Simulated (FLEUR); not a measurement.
# EuS: 7 runs along one coordinate

System: EuS (Fm-3m, 2 atoms in the cell).
Method: Kohn-Sham DFT of a periodic cell, PBE, all-electron, spin-polarised (FLEUR MaX-R8.1 (later development tree)).

The 7 runs differ only in the geometry, by an even scaling of the cell at fixed fractional positions. The structure derives from an entry of the Crystallography Open Database.

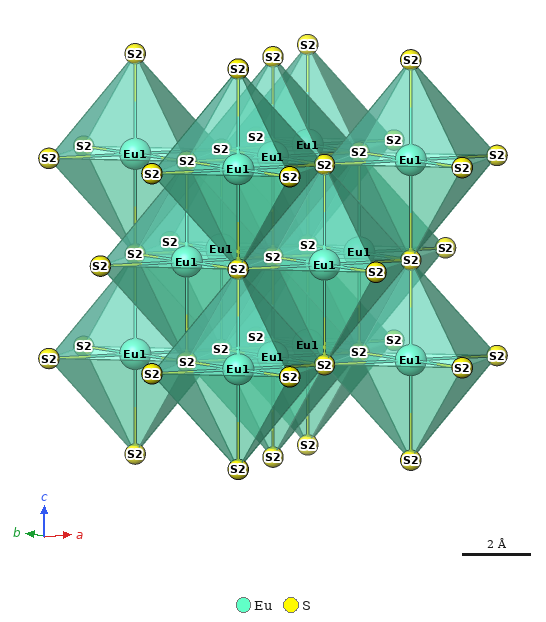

Figure 1. The structure of run 4 (polyhedral view of the cell 4 times as large as that of the calculation, set on its symmetry axes, seen at an oblique angle; polyhedra are completed across the faces of the cell; atoms are numbered from 1 in the order of the input).

### Input of run 4
```
<?xml version="1.0" encoding="UTF-8" standalone="no"?>
<fleurInput fleurInputVersion="0.39">
   <comment>
      EuS                                                                                                 
   </comment>
   <calculationSetup>
      <cutoffs Kmax="4.52" Gmax="14.0" GmaxXC="14.0" numbands="0"/>
      <scfLoop itmax="60" minDistance="0.00001" maxIterBroyd="15" imix="Anderson" alpha="0.05" precondParam="0.0" spinf="2.0" sdNocoIR="T"/>
      <coreElectrons ctail="T" frcor="F" kcrel="0" coretail_lmax="0"/>
      <xcFunctional name="pbe" relativisticCorrections="F"/>
      <magnetism jspins="2"/>
      <soc l_soc="F" theta="0.0" phi="0.0" spav="F"/>
      <expertModes spex="0" secvar="F"/>
      <geometryOptimization l_f="T" forcealpha="1.0" forcemix="BFGS" epsdisp="0.0005" epsforce="0.0002"/>
      <ldaU l_linMix="F" mixParam="0.05" spinf="1.0"/>
   </calculationSetup>
   <cell>
      <bzIntegration valenceElectrons="23.0" mode="hist" fermiSmearingEnergy="0.00183747">
         <kPointListSelection listName="default-1"/>
         <!-- k-points included here -->
         <xi:include xmlns:xi="http://www.w3.org/2001/XInclude" href="kpts.xml"> </xi:include>
      </bzIntegration>
      <!-- symmetry operations included here -->
      <xi:include xmlns:xi="http://www.w3.org/2001/XInclude" href="sym.xml"> </xi:include>
      <bulkLattice scale="1.0">
         <bravaisMatrix>
            <row-1>    0.0000000000000000     5.6285492621210995     5.6285492621210995</row-1>
            <row-2>    5.6285492621210995     0.0000000000000000     5.6285492621210995</row-2>
            <row-3>    5.6285492621210995     5.6285492621210995     0.0000000000000000</row-3>
         </bravaisMatrix>
      </bulkLattice>
   </cell>
   <atomSpecies>
      <species name="Europium (7.000" element="Eu" atomicNumber="63">
         <mtSphere radius="2.66" gridPoints="879" logIncrement="0.015"/>
         <atomicCutoffs lmax="11" lnonsphr="8"/>
         <electronConfig flipSpins="F">
            <coreConfig>(1s1/2) (2s1/2) (2p1/2) (2p3/2) (3s1/2) (3p1/2) (3p3/2) (4s1/2) (3d3/2) (3d5/2) (4p1/2) (4p3/2) (4d3/2) (4d5/2)</coreConfig>
            <valenceConfig>(5s1/2) (5p1/2) (5p3/2) (6s1/2) (4f5/2) (4f7/2)</valenceConfig>
            <stateOccupation state="(4f5/2)" spinUp="3.0" spinDown="0.0"/>
            <stateOccupation state="(4f7/2)" spinUp="4.0" spinDown="0.0"/>
         </electronConfig>
         <energyParameters s="6" p="5" d="5" f="4"/>
         <lo type="SCLO" l="0" n="5" eDeriv="0"/>
         <lo type="HELO" l="1" n="6" eDeriv="0"/>
         <lo type="HELO" l="1" n="6" eDeriv="1"/>
         <lo type="SCLO" l="2" n="5" eDeriv="2"/>
         <lo type="SCLO" l="3" n="4" eDeriv="2"/>
      </species>
      <species name="Sulfur (S)" element="S" atomicNumber="16">
         <mtSphere radius="2.17" gridPoints="737" logIncrement="0.016"/>
         <atomicCutoffs lmax="9" lnonsphr="7"/>
         <electronConfig flipSpins="F">
            <coreConfig>(1s1/2) (2s1/2) (2p1/2) (2p3/2)</coreConfig>
            <valenceConfig>(3s1/2) (3p1/2) (3p3/2)</valenceConfig>
            <stateOccupation state="(3p1/2)" spinUp="0.666667" spinDown="0.666667"/>
            <stateOccupation state="(3p3/2)" spinUp="1.333333" spinDown="1.333333"/>
         </electronConfig>
         <energyParameters s="3" p="3" d="3" f="4"/>
         <lo type="SCLO" l="0" n="3" eDeriv="2"/>
         <lo type="SCLO" l="1" n="3" eDeriv="2"/>
         <lo type="SCLO" l="2" n="3" eDeriv="2"/>
         <lo type="SCLO" l="3" n="4" eDeriv="2"/>
      </species>
   </atomSpecies>
   <atomGroups>
      <atomGroup species="Europium (7.000">
         <relPos label="                   1">.0000000000 .0000000000 .0000000000</relPos>
         <force calculate="T" relaxXYZ="TTT"/>
      </atomGroup>
      <atomGroup species="Sulfur (S)">
         <relPos label="                   2">1.000/2.000 1.000/2.000 1.000/2.000</relPos>
         <force calculate="T" relaxXYZ="TTT"/>
      </atomGroup>
   </atomGroups>
   <output dos="F" band="F" slice="F">
      <checks vchk="F" cdinf="F"/>
      <bandDOS minEnergy="-.5*Htr" maxEnergy="0.5*Htr" sigma="0.015" storeEVData="T"/>
      <vacuumDOS vacdos="F" integ="F" star="F" nstars="0" locx1="0.0" locy1="0.0" locx2="0.0" locy2="0.0" nstm="0" tworkf="0.0"/>
      <unfoldingBand unfoldBand="F" supercellX="1" supercellY="1" supercellZ="1"/>
      <plotting iplot="0" polar="F">
         <plot TwoD="T" vec1="  1.0  0.0  0.0" vec2="  0.0  1.0  0.0" vec3="  0.0  0.0  1.0" zero="  0.0  0.0  0.0" file="plot"/>
      </plotting>
      <chargeDensitySlicing numkpt="0" minEigenval="0.0" maxEigenval="0.0" nnne="0" pallst="F"/>
      <specialOutput eonly="F"/>
      <moessbauerParams electricFieldGradient="T" isomerShift="T" coreHyperfine="T" valenceHyperfine="T"/>
      <magneticCircularDichroism mcd="F" energyLo="-10.0" energyUp="0.0"/>
   </output>
  <!-- We include the file relax.xml here to enable relaxations (see documentation) -->
  <xi:include xmlns:xi="http://www.w3.org/2001/XInclude" href="relax.xml"> <xi:fallback/> </xi:include>
</fleurInput>
```

Command:
```bash
inpgen -f crystal.txt -profile fastHighL; fleur_MPI
```

Lattice vectors (Å) and fractional positions of run 4:
```
   0.000000    2.978500    2.978500
   2.978500    0.000000    2.978500
   2.978500    2.978500    0.000000
Eu  0.000000  0.000000  0.000000
S   0.500000  0.500000  0.500000
```

Run 3 has the same physical settings and fractional positions; its lattice vectors (Å) are:
```
   0.000000    2.958509    2.958509
   2.958509    0.000000    2.958509
   2.958509    2.958509    0.000000
```

### Results, with one run withheld

| run | volume per atom (Å³) | free energy per atom, from the lowest run given (meV) |
| --- | --- | --- |
| 1 | 24.838 | 0.00 |
| 2 | 25.367 | 0.07 |
| 3 | 25.895 | ? |
| 4 | 26.424 | 9.95 |
| 5 | 26.952 | 19.09 |
| 6 | 27.481 | 30.63 |
| 7 | 28.009 | 44.34 |

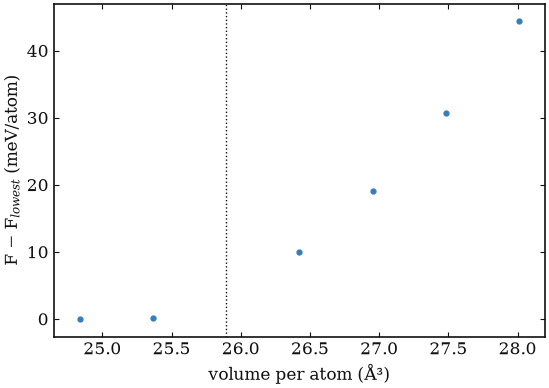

Figure 2. Free energy per atom of the runs given; the dotted line marks run 3.

Fit the runs given and predict run 3.

A cubic polynomial in V^(−2/3) (the Birch–Murnaghan form), fitted to the 6 runs given, misses them by at most 0.01 meV per atom. With x = V^(−2/3) − 0.11258 Å⁻², it reads F = 10.695 − 5399.8 x + 6.5318e+05 x² + 7.8277e+05 x³ (meV per atom). At run 3 it gives 3.50 meV per atom, and the run itself gives 3.50. The fit has its minimum at 25.089 Å³ per atom, where V d²F/dV² gives 51.2 GPa: the bulk modulus at this level, since symmetry fixes the shape and the positions.

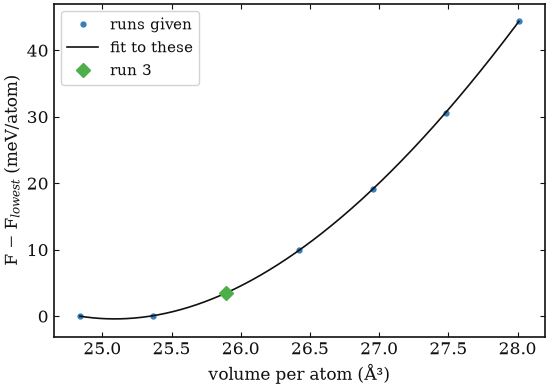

Figure 3. The fit and the withheld run.

### Output (run 3)
```
Welcome to FLEUR        (www.flapw.de)
      MaX-Release 8.1          (www.max-centre.eu)

 ========== k-point set info ==========
 Selected k-point list: default-1
 k-point list type: mesh
 8 x 8 x 8
 Number of k points: 29

 ------------Calculation Setup---------------------------
 Number of MPI-tasks      :            1
 Number of PE/node        :            1
 Number of OMP-threads    :            1
 Most efficient MPI parallelization for:
           1          29
 Additional eigenvalue parallelization possible
 Number of basis functions:          630
 Approximate size of matrices (H+S) per k-point:         0.006 GB
 --------------------------------------------------------

 Iteration:     1   Distance:      27.95297915 me/bohr^3

 Iteration:     2   Distance:       8.68574489 me/bohr^3

 Iteration:     3   Distance:       4.99535187 me/bohr^3

 Iteration:     4   Distance:       5.59809657 me/bohr^3

 Iteration:     5   Distance:       3.11193727 me/bohr^3

 Iteration:     6   Distance:       3.33934349 me/bohr^3

 Iteration:     7   Distance:       0.90078019 me/bohr^3

 Iteration:     8   Distance:       0.57474945 me/bohr^3

 Iteration:     9   Distance:       0.10227997 me/bohr^3

 Iteration:    10   Distance:       0.08783283 me/bohr^3

 Iteration:    11   Distance:       0.08189697 me/bohr^3

 Iteration:    12   Distance:       0.05396474 me/bohr^3

 Iteration:    13   Distance:       0.02369153 me/bohr^3

 Iteration:    14   Distance:       0.01709401 me/bohr^3

 Iteration:    15   Distance:       0.00093552 me/bohr^3

 Iteration:    16   Distance:       0.00075315 me/bohr^3

 Iteration:    17   Distance:       0.00054777 me/bohr^3

 Iteration:    18   Distance:       0.00026707 me/bohr^3

 Iteration:    19   Distance:       0.00009227 me/bohr^3

 Iteration:    20   Distance:       0.00003872 me/bohr^3

 Iteration:    21   Distance:       0.00003895 me/bohr^3

 Iteration:    22   Distance:       0.00000858 me/bohr^3

 ********************************************************************
 Run finished successfully
 Stop message:
   all done
 ********************************************************************
```

Wall time of the runs with 2 atoms in the input: PBE equation of state (6 runs), 2 to 2.6 min each; PBE single point, 3.4 min. They ran on one thread of Arm Neoverse V2. The times give a sense of scale, and aren't a controlled comparison. The hosts were shared with other jobs, which can slow a run.
